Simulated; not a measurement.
# Cd: a listed cell, distorted in several ways

How do energy, forces, pressure and gap of Cd change under random distortions, further strains and shifts, swapped elements, distortions that keep the symmetry, other functionals? Each case is one self-consistent run.

Computed with an electronic-structure code (DFT PBE, scalar-relativistic, plane waves, PAW, unless a step's input says otherwise).

### Step 1. The starting structure

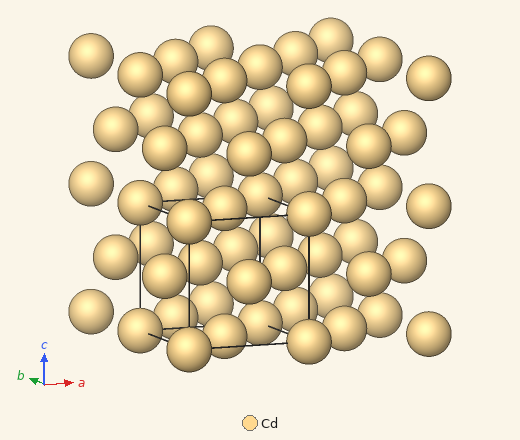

Start, viewed slightly off an axis; cadmium orange. 2×2×2 cells are drawn. Atoms on the faces are drawn again on the opposite ones. The cell drawn here is the conventional one.

Coordinates:

```
Cd
1.0
     0.00000    2.21815    2.21815
     2.21815    0.00000    2.21815
     2.21815    2.21815    0.00000
Cd
1
Direct
  0.00000 0.00000 0.00000
```

The structure comes from the Materials Project (structure only).

### Step 2. Functional and cell changed: r2SCAN

The change: strain xx, yy, zz, yz, xz, xy = -2.3, -2.3, -2.3, +0.0, +0.0, +0.0 %.

input.yaml

```yaml
crystal:
  lattice:
    - [0.0, 2.1672210317, 2.1672210317]
    - [2.1672210317, 0.0, 2.1672210317]
    - [2.1672210317, 2.1672210317, 0.0]
  atoms:
    - { symbol: Cd, position: [0.0, 0.0, 0.0] }
basis:
  ecutwfc: 500
kpoints:
  mp_grid: { grid: [16, 16, 16] }
hamiltonian:
  xc: r2scan
scf:
  occupations: { method: gaussian, width: 0.1 }
output:
  forces: true
  stress: true
  eigenvalues: true
```

Command:

```
$ dft run input.yaml --threads 1 --pin off --max-ram 1331MiB --backend cpu --events-out ev --progress --plain --runs-dir out
```

The program printed, cut to the lines that bear on the results:

```text
Warning: RAYON_NUM_THREADS=1 ignored (pool sized by the plan → 1); use --threads N
[...]
Pseudopotentials: kind: paw
Pseudopotential: Cd, paw, valence charge 20, recommended cutoff 500 eV (meta_gga), Cd.paw
Functional definition: r2SCAN
[...]
Crystal: 1 atoms, lattice volume = 20.358 Å³
Basis set: ecut = 500 eV, 531 PW (Γ), exchange–correlation on 96×96×96 points (64 copies of the dense FFT grid, shifted against one another)
Bands: 14, of which v1, the nominal top of the filled ones, is band 10 counted from 1 (9 counted from 0)
Symmetry: 48 space group operations
Space group: Fm-3m (ITA 225), of the structure as read, at distance tolerance 2.7e-5 Å
k-points: 145 of 4096
[...]
SCF iter   1: F=—  HF=-8268.132627 eV  |F-HF|=—  |Δ(HF+E_count)|=         —  Δρ=6.42e-3  dr2=4.54e-3  dr2_τ=6.25e-3  ethr=1.77e-3  ⟨swp⟩=5.0  Hψ=10306  notcnv=0
[...]
SCF iter   6: F=-8268.135901 eV  HF=-8268.135901 eV  |F-HF|=3.00e-8  |Δ(HF+E_count)|=   1.43e-7  Δρ=2.09e-5  dr2=6.71e-8  dr2_τ=2.41e-9  ethr=5.00e-10  ⟨swp⟩=3.5  Hψ=8362  notcnv=0
[...]
SCF converged after 6 iterations
Free energy (F): -8268.135901 eV
[...]
E sigma→0 (E₀):  -8268.134473 eV
Entropy (-TS):   -0.002856 eV (-2.856 meV/atom)
Fermi energy:    15.813904 eV
[...]
--- Forces (eV/Å), atoms counted from 1 ---
  atom   1  Cd    -0.00000000     0.00000000     0.00000000
[...]
--- Stress (GPa, compression-positive) ---
        4.073471       0.000000      -0.000000
        0.000000       4.073471       0.000000
        0.000000      -0.000000       4.073471
  P = ⅓ Tr σ = 4.0735 GPa (40.735 kbar)
--- Band table (eV; the first three rows and the last of 145) ---
  k-point 0: bands = ["-90.3825", "-50.4902", "-50.4902", "-50.4902", "5.9374", "5.9374", "5.9374", "6.0675", "6.4725", "6.4725", "29.5131", "31.7492", "31.7492", "31.7492"]
[...]
```

Run time: 9.8 s. Hardware: 1 thread of an x86-64 CPU, shared host; peak memory 0.4 GiB.

### Step 3. Substitution of an element, cell strained: Cd → Hg, first probe

Against the listed cell: Hg takes all sites of Cd, and lengths are scaled by 0.950 as a first guess of the size; strain xx, yy, zz, yz, xz, xy = +4.1, +4.1, +4.1, +0.0, +0.0, +0.0 %.

input.yaml

```yaml
crystal:
  lattice:
    - [0.0, 2.192880588, 2.192880588]
    - [2.192880588, 0.0, 2.192880588]
    - [2.192880588, 2.192880588, 0.0]
  atoms:
    - { symbol: Hg, position: [0.0, 0.0, 0.0] }
basis:
  ecutwfc: 420
kpoints:
  mp_grid: { grid: [8, 8, 8] }
hamiltonian:
  xc: pbe
scf:
  occupations: { method: gaussian, width: 0.1 }
output:
  forces: true
  stress: true
  eigenvalues: true
```

Command:

```
$ dft run input.yaml --threads 1 --pin off --max-ram 1331MiB --backend cpu --events-out ev --progress --plain --runs-dir out
```

The program printed, cut to the lines that bear on the results:

```text
Warning: RAYON_NUM_THREADS=1 ignored (pool sized by the plan → 1); use --threads N
[...]
[... 1 set-up line as earlier in the session ...]
Pseudopotential: Hg, paw, valence charge 20, recommended cutoff 420 eV (normal), Hg.paw
Functional definition: PBE
[...]
Crystal: 1 atoms, lattice volume = 21.090 Å³
Basis set: ecut = 420 eV, 411 PW (Γ), exchange–correlation on 48×48×48 points (8 copies of the dense FFT grid, shifted against one another)
Bands: 14, of which v1, the nominal top of the filled ones, is band 10 counted from 1 (9 counted from 0)
[... 1 set-up line as earlier in the session ...]
Space group: Fm-3m (ITA 225), of the structure as read, at distance tolerance 2.8e-5 Å
k-points: 29 of 512
[...]
SCF iter   1: F=—  HF=-13813.247518 eV  |F-HF|=—  |Δ(HF+E_count)|=         —  Δρ=1.48e-3  dr2=4.05e-4  ethr=1.77e-3  ⟨swp⟩=4.7  Hψ=2039  notcnv=0
[...]
SCF iter   6: F=-13813.247841 eV  HF=-13813.247841 eV  |F-HF|=1.82e-12  |Δ(HF+E_count)|=  1.46e-11  Δρ=1.60e-7  dr2=1.32e-12  ethr=1.00e-12  ⟨swp⟩=1.2  Hψ=1214  notcnv=0
[...]
SCF converged after 6 iterations
Free energy (F): -13813.247841 eV
[...]
E sigma→0 (E₀):  -13813.245211 eV
Entropy (-TS):   -0.005261 eV (-5.261 meV/atom)
Fermi energy:    17.217708 eV
[...]
--- Forces (eV/Å), atoms counted from 1 ---
  atom   1  Hg    -0.00000000     0.00000000    -0.00000000
[...]
--- Stress (GPa, compression-positive) ---
       11.510279      -0.000000      -0.000000
        0.000000      11.510279       0.000000
        0.000000      -0.000000      11.510279
  P = ⅓ Tr σ = 11.5103 GPa (115.103 kbar)
--- Band table (eV; the first three rows and the last of 29) ---
  k-point 0: bands = ["-97.7912", "-46.2123", "-46.2123", "-46.2123", "7.2337", "9.8279", "9.8279", "9.8279", "10.6336", "10.6336", "30.1926", "32.5067", "32.5067", "32.5067"]
[...]
```

It took 1.6 s on 1 thread of an x86-64 CPU, shared host; peak memory 0.29 GiB.

### Step 4. Substitution of an element, cell strained: Cd → Hg

Changes to input.yaml since step 3:

```diff
@@ -10,3 +10,3 @@
 kpoints:
-  mp_grid: { grid: [8, 8, 8] }
+  mp_grid: { grid: [16, 16, 16] }
 hamiltonian:
```

Command:

```
$ dft run input.yaml --threads 1 --pin off --max-ram 1331MiB --backend cpu --events-out ev --progress --plain --runs-dir out
```

The program printed, cut to the lines that bear on the results:

```text
Warning: RAYON_NUM_THREADS=1 ignored (pool sized by the plan → 1); use --threads N
[...]
[... 3 set-up lines as earlier in the session ...]
[...]
Crystal: 1 atoms, lattice volume = 21.090 Å³
Basis set: ecut = 420 eV, 411 PW (Γ), exchange–correlation on 48×48×48 points (8 copies of the dense FFT grid, shifted against one another)
Bands: 14, of which v1, the nominal top of the filled ones, is band 10 counted from 1 (9 counted from 0)
[... 2 set-up lines as earlier in the session ...]
k-points: 145 of 4096
[...]
SCF iter   1: F=—  HF=-13813.262655 eV  |F-HF|=—  |Δ(HF+E_count)|=         —  Δρ=1.48e-3  dr2=3.77e-4  ethr=1.77e-3  ⟨swp⟩=4.8  Hψ=10298  notcnv=0
[...]
SCF iter   6: F=-13813.263003 eV  HF=-13813.263003 eV  |F-HF|=3.87e-10  |Δ(HF+E_count)|=   7.65e-9  Δρ=1.60e-6  dr2=5.03e-10  ethr=1.32e-10  ⟨swp⟩=2.2  Hψ=6534  notcnv=0
[...]
SCF converged after 6 iterations
Free energy (F): -13813.263003 eV
[...]
E sigma→0 (E₀):  -13813.261905 eV
Entropy (-TS):   -0.002197 eV (-2.197 meV/atom)
Fermi energy:    17.273300 eV
[...]
--- Forces (eV/Å), atoms counted from 1 ---
  atom   1  Hg    -0.00000000     0.00000000     0.00000000
[...]
--- Stress (GPa, compression-positive) ---
       11.374371       0.000000       0.000000
       -0.000000      11.374371       0.000000
        0.000000       0.000000      11.374371
  P = ⅓ Tr σ = 11.3744 GPa (113.744 kbar)
--- Band table (eV; the first three rows and the last of 145) ---
  k-point 0: bands = ["-97.7949", "-46.2153", "-46.2153", "-46.2153", "7.2341", "9.8265", "9.8265", "9.8265", "10.6316", "10.6316", "30.1934", "32.5068", "32.5068", "32.5068"]
[...]
```

Run time: 4.7 s. Hardware: 1 thread of an x86-64 CPU, shared host; peak memory 0.33 GiB.

### Step 5. A random distortion, cell strained

The change: strain xx, yy, zz, yz, xz, xy = +2.3, +1.9, +2.0, -0.2, -0.5, -0.3 %.

input.yaml

```yaml
crystal:
  lattice:
    - [-0.0169910271, 2.2563684702, 2.258497894]
    - [2.2579877195, -0.0100703999, 2.2515772667]
    - [2.2631781899, 2.2546383134, -0.0152608703]
  atoms:
    - { symbol: Cd, position: [0.0, 0.0, 0.0] }
basis:
  ecutwfc: 420
kpoints:
  mp_grid: { grid: [14, 14, 14] }
hamiltonian:
  xc: pbe
scf:
  occupations: { method: gaussian, width: 0.1 }
output:
  forces: true
  stress: true
  eigenvalues: true
```

Command:

```
$ dft run input.yaml --threads 1 --pin off --max-ram 1331MiB --backend cpu --events-out ev --progress --plain --runs-dir out
```

The program printed, cut to the lines that bear on the results:

```text
Warning: RAYON_NUM_THREADS=1 ignored (pool sized by the plan → 1); use --threads N
[...]
[... 1 set-up line as earlier in the session ...]
Pseudopotential: Cd, paw, valence charge 20, recommended cutoff 420 eV (normal), Cd.paw
[... 1 set-up line as earlier in the session ...]
[...]
Crystal: 1 atoms, lattice volume = 23.211 Å³
Basis set: ecut = 420 eV, 459 PW (Γ), exchange–correlation on 48×48×48 points (8 copies of the dense FFT grid, shifted against one another)
Bands: 14, of which v1, the nominal top of the filled ones, is band 10 counted from 1 (9 counted from 0)
Symmetry: 2 space group operations
Space group: P-1 (ITA 2), of the structure as read, at distance tolerance 2.9e-5 Å
k-points: 1376 of 2744
[...]
SCF iter   1: F=—  HF=-8254.451415 eV  |F-HF|=—  |Δ(HF+E_count)|=         —  Δρ=4.36e-4  dr2=2.16e-5  ethr=1.77e-3  ⟨swp⟩=5.3  Hψ=98249  notcnv=0
[...]
SCF iter   6: F=-8254.451590 eV  HF=-8254.451590 eV  |F-HF|=1.50e-9  |Δ(HF+E_count)|=   8.05e-9  Δρ=2.65e-6  dr2=1.56e-9  ethr=1.09e-10  ⟨swp⟩=2.1  Hψ=64332  notcnv=0
[...]
SCF converged after 6 iterations
Free energy (F): -8254.451590 eV
[...]
E sigma→0 (E₀):  -8254.451272 eV
Entropy (-TS):   -0.000636 eV (-0.636 meV/atom)
Fermi energy:    13.261732 eV
[...]
--- Forces (eV/Å), atoms counted from 1 ---
  atom   1  Cd     0.00000000     0.00000000     0.00000000
[...]
--- Stress (GPa, compression-positive) ---
       -0.959401       0.172695       0.300398
        0.172695      -0.678878       0.132474
        0.300398       0.132474      -0.741446
  P = ⅓ Tr σ = -0.7932 GPa (-7.932 kbar)
--- Band table (eV; the first three rows and the last of 1376) ---
  k-point 0: bands = ["-89.5499", "-50.5884", "-50.5878", "-50.5867", "4.3235", "4.3385", "4.3567", "4.7321", "4.7414", "4.9774", "26.3459", "27.2757", "27.3895", "27.6531"]
[...]
```

Wall time 44 s (1 thread of an x86-64 CPU, shared host); peak memory 0.67 GiB.

### Step 6. A distortion that keeps the symmetry

The change: strain xx, yy, zz, yz, xz, xy = -1.0, -1.0, -1.0, +0.0, +0.0, +0.0 %.

input.yaml

```yaml
crystal:
  lattice:
    - [0.0, 2.1948813591, 2.1948813591]
    - [2.1948813591, 0.0, 2.1948813591]
    - [2.1948813591, 2.1948813591, 0.0]
  atoms:
    - { symbol: Cd, position: [0.0, 0.0, 0.0] }
basis:
  ecutwfc: 420
kpoints:
  mp_grid: { grid: [16, 16, 16] }
hamiltonian:
  xc: pbe
scf:
  occupations: { method: gaussian, width: 0.1 }
output:
  forces: true
  stress: true
  eigenvalues: true
```

Command:

```
$ dft run input.yaml --threads 1 --pin off --max-ram 1331MiB --backend cpu --events-out ev --progress --plain --runs-dir out
```

The program printed, cut to the lines that bear on the results:

```text
Warning: RAYON_NUM_THREADS=1 ignored (pool sized by the plan → 1); use --threads N
[...]
[... 3 set-up lines as earlier in the session ...]
[...]
Crystal: 1 atoms, lattice volume = 21.148 Å³
Basis set: ecut = 420 eV, 411 PW (Γ), exchange–correlation on 48×48×48 points (8 copies of the dense FFT grid, shifted against one another)
Bands: 14, of which v1, the nominal top of the filled ones, is band 10 counted from 1 (9 counted from 0)
[... 2 set-up lines as earlier in the session ...]
k-points: 145 of 4096
[...]
SCF iter   1: F=—  HF=-8254.422312 eV  |F-HF|=—  |Δ(HF+E_count)|=         —  Δρ=5.68e-4  dr2=4.16e-5  ethr=1.77e-3  ⟨swp⟩=5.0  Hψ=10273  notcnv=0
[...]
SCF iter   6: F=-8254.422472 eV  HF=-8254.422472 eV  |F-HF|=9.09e-12  |Δ(HF+E_count)|=  2.22e-10  Δρ=5.11e-7  dr2=3.59e-11  ethr=1.33e-11  ⟨swp⟩=1.2  Hψ=5616  notcnv=0
[...]
SCF converged after 6 iterations
Free energy (F): -8254.422472 eV
[...]
E sigma→0 (E₀):  -8254.421046 eV
Entropy (-TS):   -0.002853 eV (-2.853 meV/atom)
Fermi energy:    15.060986 eV
[...]
--- Forces (eV/Å), atoms counted from 1 ---
  atom   1  Cd    -0.00000000    -0.00000000     0.00000000
[...]
--- Stress (GPa, compression-positive) ---
        4.135534       0.000000       0.000000
       -0.000000       4.135534      -0.000000
       -0.000000       0.000000       4.135534
  P = ⅓ Tr σ = 4.1355 GPa (41.355 kbar)
--- Band table (eV; the first three rows and the last of 145) ---
  k-point 0: bands = ["-88.0008", "-49.0307", "-49.0307", "-49.0307", "5.8259", "5.8259", "5.8259", "6.0216", "6.3118", "6.3118", "28.2938", "29.9789", "29.9789", "29.9789"]
[...]
```

It took 4.6 s on 1 thread of an x86-64 CPU, shared host; peak memory 0.33 GiB.

### Step 7. One element swapped, cell strained: Cd → Hg, first probe

The change: Hg takes all sites of Cd, and lengths are scaled by 0.950 as a first guess of the size; strain xx, yy, zz, yz, xz, xy = +1.3, +1.3, +1.3, +0.0, +0.0, +0.0 %.

input.yaml

```yaml
crystal:
  lattice:
    - [0.0, 2.1343835428, 2.1343835428]
    - [2.1343835428, 0.0, 2.1343835428]
    - [2.1343835428, 2.1343835428, 0.0]
  atoms:
    - { symbol: Hg, position: [0.0, 0.0, 0.0] }
basis:
  ecutwfc: 420
kpoints:
  mp_grid: { grid: [8, 8, 8] }
hamiltonian:
  xc: pbe
scf:
  occupations: { method: gaussian, width: 0.1 }
output:
  forces: true
  stress: true
  eigenvalues: true
```

Command:

```
$ dft run input.yaml --threads 1 --pin off --max-ram 1331MiB --backend cpu --events-out ev --progress --plain --runs-dir out
```

The program printed, cut to the lines that bear on the results:

```text
[...]
SCF converged after 6 iterations
Free energy (F): -13813.089064 eV
[...]
E sigma→0 (E₀):  -13813.088048 eV
Entropy (-TS):   -0.002032 eV (-2.032 meV/atom)
Fermi energy:    19.128721 eV
[...]
--- Forces (eV/Å), atoms counted from 1 ---
  atom   1  Hg    -0.00000000     0.00000000    -0.00000000
[...]
--- Stress (GPa, compression-positive) ---
       20.243945       0.000000       0.000000
       -0.000000      20.243945      -0.000000
        0.000000       0.000000      20.243945
  P = ⅓ Tr σ = 20.2439 GPa (202.439 kbar)
--- Band table (eV; the first three rows and the last of 29) ---
  k-point 0: bands = ["-96.1097", "-44.5225", "-44.5225", "-44.5225", "8.3777", "11.4061", "11.4061", "11.4061", "12.3560", "12.3560", "32.0889", "34.9315", "34.9315", "34.9315"]
[...]
```

Wall time 1.7 s (1 thread of an x86-64 CPU, shared host); peak memory 0.29 GiB.

### Step 8. One element swapped, cell strained: Cd → Hg

Changes to input.yaml since step 7:

```diff
@@ -10,3 +10,3 @@
 kpoints:
-  mp_grid: { grid: [8, 8, 8] }
+  mp_grid: { grid: [16, 16, 16] }
 hamiltonian:
@@ -19 +19,2 @@
   eigenvalues: true
+  populations: true
```

Command:

```
$ dft run input.yaml --threads 1 --pin off --max-ram 1331MiB --backend cpu --events-out ev --progress --plain --runs-dir out
```

The program printed, cut to the lines that bear on the results:

```text
Warning: RAYON_NUM_THREADS=1 ignored (pool sized by the plan → 1); use --threads N
[...]
[... 3 set-up lines as earlier in the session ...]
[...]
Crystal: 1 atoms, lattice volume = 19.447 Å³
Basis set: ecut = 420 eV, 339 PW (Γ), exchange–correlation on 48×48×48 points (8 copies of the dense FFT grid, shifted against one another)
Bands: 14, of which v1, the nominal top of the filled ones, is band 10 counted from 1 (9 counted from 0)
[... 2 set-up lines as earlier in the session ...]
k-points: 145 of 4096
[...]
SCF iter   1: F=—  HF=-13813.103856 eV  |F-HF|=—  |Δ(HF+E_count)|=         —  Δρ=2.23e-3  dr2=8.31e-4  ethr=1.77e-3  ⟨swp⟩=4.8  Hψ=10268  notcnv=0
[...]
SCF iter   6: F=-13813.104126 eV  HF=-13813.104126 eV  |F-HF|=2.00e-11  |Δ(HF+E_count)|=   1.12e-9  Δρ=8.80e-7  dr2=9.74e-11  ethr=1.22e-11  ⟨swp⟩=1.7  Hψ=5715  notcnv=0
[...]
SCF converged after 6 iterations
Free energy (F): -13813.104126 eV
[...]
E sigma→0 (E₀):  -13813.103404 eV
Entropy (-TS):   -0.001444 eV (-1.444 meV/atom)
Fermi energy:    19.333302 eV
[...]
--- Forces (eV/Å), atoms counted from 1 ---
  atom   1  Hg    -0.00000000    -0.00000000    -0.00000000
[...]
--- Stress (GPa, compression-positive) ---
       20.502029      -0.000000      -0.000000
       -0.000000      20.502029       0.000000
        0.000000      -0.000000      20.502029
  P = ⅓ Tr σ = 20.5020 GPa (205.020 kbar)
--- Band table (eV; the first three rows and the last of 145) ---
  k-point 0: bands = ["-96.1061", "-44.5184", "-44.5184", "-44.5184", "8.3796", "11.4106", "11.4106", "11.4106", "12.3588", "12.3588", "32.0919", "34.9317", "34.9317", "34.9317"]
[...]
--- Löwdin populations: 1 site ---
  site symbol       q [e]
     0     Hg     19.6152
  spilling = 0.019238 (of n_electrons = 20.000000)
```

Run time: 5.8 s. Hardware: 1 thread of an x86-64 CPU, shared host; peak memory 0.33 GiB.

Per atom:

```tsv
atom	Löwdin electrons
Hg1	19.62
```

The Löwdin counts miss 0.38 of the 20 electrons, which the atomic orbitals do not span, so they are no charges.

### Step 9. A change within a subgroup

What differs from the listed cell: strain xx, yy, zz, yz, xz, xy = +3.8, +3.8, +3.8, +2.0, +2.0, -2.0 %.

input.yaml

```yaml
crystal:
  lattice:
    - [0.0, 2.3458264496, 2.3458264496]
    - [2.3458264496, 0.0, 2.3458264496]
    - [2.2571004596, 2.2571004596, 0.08872599]
  atoms:
    - { symbol: Cd, position: [0.0, 0.0, 0.0] }
basis:
  ecutwfc: 420
kpoints:
  mp_grid: { grid: [15, 15, 14] }
hamiltonian:
  xc: pbe
scf:
  occupations: { method: gaussian, width: 0.1 }
output:
  forces: true
  stress: true
  eigenvalues: true
```

Command:

```
$ dft run input.yaml --threads 1 --pin off --max-ram 1331MiB --backend cpu --events-out ev --progress --plain --runs-dir out
```

The program printed, cut to the lines that bear on the results:

```text
Warning: crystal.symmetry: narrowed to the stabiliser of the k-point mesh — unitary ops 12 → 4; excluded 8 operations that carry a point of the 15×15×14 mesh (shift [0, 0, 0]) off the mesh (the run samples exactly the mesh kpoints.mp_grid names, as under crystal.symmetry.detect: false, [...]
Warning: RAYON_NUM_THREADS=1 ignored (pool sized by the plan → 1); use --threads N
[...]
[... 3 set-up lines as earlier in the session ...]
[...]
Crystal: 1 atoms, lattice volume = 24.353 Å³
Basis set: ecut = 420 eV, 489 PW (Γ), exchange–correlation on 48×48×48 points (8 copies of the dense FFT grid, shifted against one another)
Bands: 14, of which v1, the nominal top of the filled ones, is band 10 counted from 1 (9 counted from 0)
Symmetry: 4 space group operations
k-points: 848 of 3150
[...]
SCF iter   1: F=—  HF=-8254.436776 eV  |F-HF|=—  |Δ(HF+E_count)|=         —  Δρ=4.43e-4  dr2=2.73e-5  ethr=1.77e-3  ⟨swp⟩=5.4  Hψ=60335  notcnv=0
[...]
SCF iter   6: F=-8254.436970 eV  HF=-8254.436970 eV  |F-HF|=2.05e-9  |Δ(HF+E_count)|=   8.56e-9  Δρ=3.07e-6  dr2=2.10e-9  ethr=1.21e-10  ⟨swp⟩=2.1  Hψ=39357  notcnv=0
[...]
SCF converged after 6 iterations
Free energy (F): -8254.436970 eV
[...]
E sigma→0 (E₀):  -8254.435985 eV
Entropy (-TS):   -0.001970 eV (-1.970 meV/atom)
Fermi energy:    12.463129 eV
[...]
--- Forces (eV/Å), atoms counted from 1 ---
  atom   1  Cd     0.00000000     0.00000000    -0.00000000
[...]
--- Stress (GPa, compression-positive) ---
       -2.121083      -0.016451       0.224420
       -0.016451      -2.121083       0.224420
        0.224420       0.224420      -2.512490
  P = ⅓ Tr σ = -2.2516 GPa (-22.516 kbar)
--- Band table (eV; the first three rows and the last of 848) ---
  k-point 0: bands = ["-90.3003", "-51.3426", "-51.3425", "-51.3372", "3.5571", "3.5580", "3.7085", "3.9852", "3.9860", "4.4840", "25.1150", "25.5923", "25.5926", "27.7404"]
[...]
```

Wall time 27 s (1 thread of an x86-64 CPU, shared host); peak memory 0.53 GiB.

### Step 10. Results

```
step                                                case  energy (meV/atom)  pressure (GPa)  largest force (eV/Å)  gap on the mesh (eV)
   2                 functional and cell changed: r2SCAN                n/a             4.1                  0.00                  0.00
   4  substitution of an element, cell strained: Cd → Hg                n/a            11.4                  0.00                  0.00
   5                  a random distortion, cell strained               +0.0            -0.8                  0.00                  0.00
   6                a distortion that keeps the symmetry             +30.2*             4.1                  0.00                  0.00
   8         one element swapped, cell strained: Cd → Hg                n/a            20.5                  0.00                  0.00
   9                          a change within a subgroup             +15.3*            -2.3                  0.00                  0.00
```

Energies are counted from step 5, with the smearing taken to zero; a star marks another k mesh, which can shift energies by itself, so starred rows don't rank against the others. Other atoms or functionals have another zero of energy (n/a). A gap of 0.00 means none on the mesh at this level.

What this shows: With one atom in the cell, moving it shifts the whole crystal, so no force arises from that. The distorted cells of the listed formula and level show no gap on the mesh. Spin-orbit coupling is left out for Hg.
